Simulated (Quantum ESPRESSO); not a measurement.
**ZnCdSeS: 7 runs along one coordinate**

System: ZnCdSeS (4 atoms in the cell).
Method: Kohn-Sham DFT of a periodic cell, PBE, SSSP 1.3 efficiency PBE, no spin polarisation (Quantum ESPRESSO 7.5).

The 7 runs differ only in the geometry, by an even scaling of the cell at fixed fractional positions. The structure derives from a Materials Project entry.

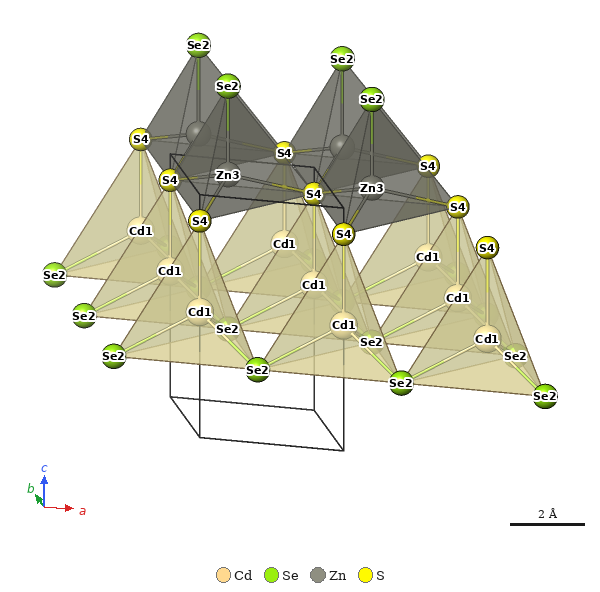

Figure 1. The structure of run 4 (polyhedral view of the cell of the calculation, repeated 2 × 2 × 1, seen slightly off an axis; polyhedra are completed across the faces of the cell; atoms are numbered from 1 in the order of the input). An atom can appear more than once, as a periodic image.

## Input of run 4
```
&CONTROL
  calculation = 'scf'
  prefix = 'pwscf'
  outdir = './tmp'
  pseudo_dir = './pseudo'
  tstress = .true.
  disk_io = 'nowf'
/
&SYSTEM
  ibrav = 0
  nat = 4
  ntyp = 4
  ecutwfc = 60
  ecutrho = 480
  nbnd = 31
  occupations = 'smearing'
  smearing = 'fd'
  degauss = 0.00367493
/
&ELECTRONS
  conv_thr = 8d-10
  electron_maxstep = 120
  mixing_beta = 0.5
/
ATOMIC_SPECIES
Cd   112.4140 Cd.pbe-dn-rrkjus_psl.0.3.1.UPF
Se    78.9710 Se_pbe_v1.uspp.F.UPF
Zn    65.3800 Zn_pbe_v1.uspp.F.UPF
S     32.0600 s_pbe_v1.4.uspp.F.UPF
CELL_PARAMETERS angstrom
   4.1075228786    0.0000000000    0.0000000000
  -2.0537614393    3.5572191595    0.0000000000
   0.0000000000    0.0000000000    6.8276490000
ATOMIC_POSITIONS crystal
Cd     0.0000000000    0.0000000000    0.5169700000
Se     0.3333333333    0.6666666667    0.3535650000
Zn     0.3333333333    0.6666666667    0.9895030000
S      0.0000000000    0.0000000000    0.8919620000
K_POINTS automatic
8 8 4 0 0 0
```

Command:
```bash
OMP_NUM_THREADS=1 mpirun -n 2 pw.x -nk 2 -in pw.in > pw.out
```

Lattice vectors (Å) and fractional positions of run 4:
```
   4.107523    0.000000    0.000000
  -2.053761    3.557219    0.000000
   0.000000    0.000000    6.827649
Cd  0.000000  0.000000  0.516970
Se  0.333333  0.666667  0.353565
Zn  0.333333  0.666667  0.989503
S   0.000000  0.000000  0.891962
```

Run 5 differs from it as follows:
```diff
-   4.1075228786    0.0000000000    0.0000000000
-  -2.0537614393    3.5572191595    0.0000000000
-   0.0000000000    0.0000000000    6.8276490000
+   4.1347258096    0.0000000000    0.0000000000
+  -2.0673629048    3.5807775888    0.0000000000
+   0.0000000000    0.0000000000    6.8728665363
```

## Results, with one run withheld

```csv
run,volume per atom (Å³),"free energy per atom, from the lowest run given (meV)",pressure (GPa),gap on the mesh (eV)
1,23.444,13.53,3.42,0.74
2,23.943,5.01,2.01,0.68
3,24.442,0.65,0.75,0.62
4,24.940,0.00,−0.37,0.57
5,25.439,?,?,?
6,25.938,8.32,−2.30,0.46
7,26.437,16.61,−3.08,0.41
```

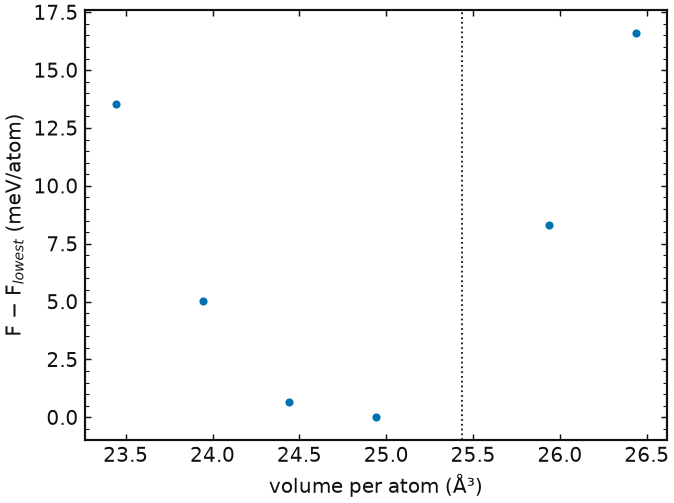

Figure 2. Free energy per atom of the runs given; the dotted line marks run 5.

What should run 5 give?

A cubic polynomial in V^(−2/3) (the Birch–Murnaghan form), fitted to the 6 runs given, misses them by under 0.01 meV per atom. With x = V^(−2/3) − 0.11752 Å⁻², it reads F = −0.15665 − 175.56 x + 6.8878e+05 x² + 1.7308e+06 x³ (meV per atom). At run 5 it gives 2.68 meV per atom, and the run itself gives 2.68. The slope of the fit gives a pressure −dF/dV of −1.35 GPa there, and the run prints −1.39 GPa. The fit has its minimum at 24.781 Å³ per atom, where V d²F/dV² gives 54.8 GPa. Cell shape and fractional positions are held, so this is the stiffness under even scaling; the relaxed bulk modulus wasn't computed. The gap on the mesh goes, without turning, from 0.74 eV in run 1 to 0.41 eV in run 7; run 5 has 0.51 eV. These are gaps of this functional on this mesh, which can miss the band edges; they aren't the measured gap.

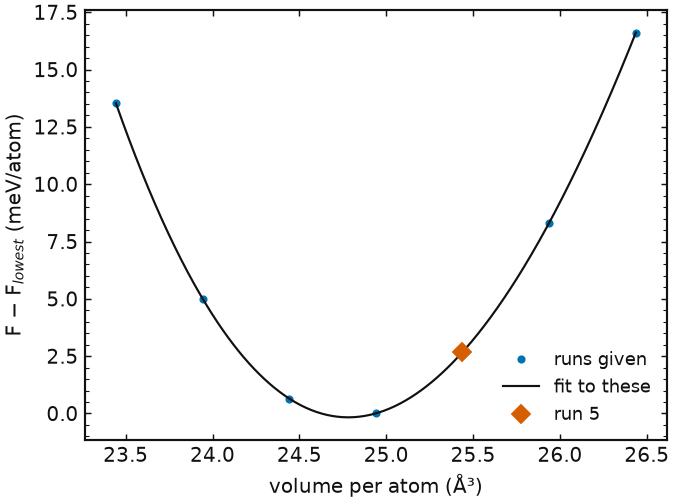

Figure 3. The fit and the withheld run.

## Some lines of the output (run 5)
```
[...]
     total energy              =    -651.63341052 Ry
     total energy              =    -651.67924110 Ry
     total energy              =    -651.68839227 Ry
     total energy              =    -651.68911358 Ry
     total energy              =    -651.68918981 Ry
     total energy              =    -651.68921733 Ry
     total energy              =    -651.68922204 Ry
     total energy              =    -651.68922221 Ry
     total energy              =    -651.68922224 Ry
     the Fermi energy is     5.6686 ev
!    total energy              =    -651.68922224 Ry
     The total energy is F=E-TS. E is the sum of the following terms:
     Computing stress (Cartesian axis) and pressure
          total   stress  (Ry/bohr**3)                   (kbar)     P=      -13.94
```

Cost: 7 timed runs behind this (PBE single point; inputs of 4 atoms) needed 86 s to 1.8 min of wall time each (median 90 s), on 2 MPI ranks of Intel Xeon Platinum 8259CL (Skylake/Cascade Lake). The hosts were shared with other jobs.
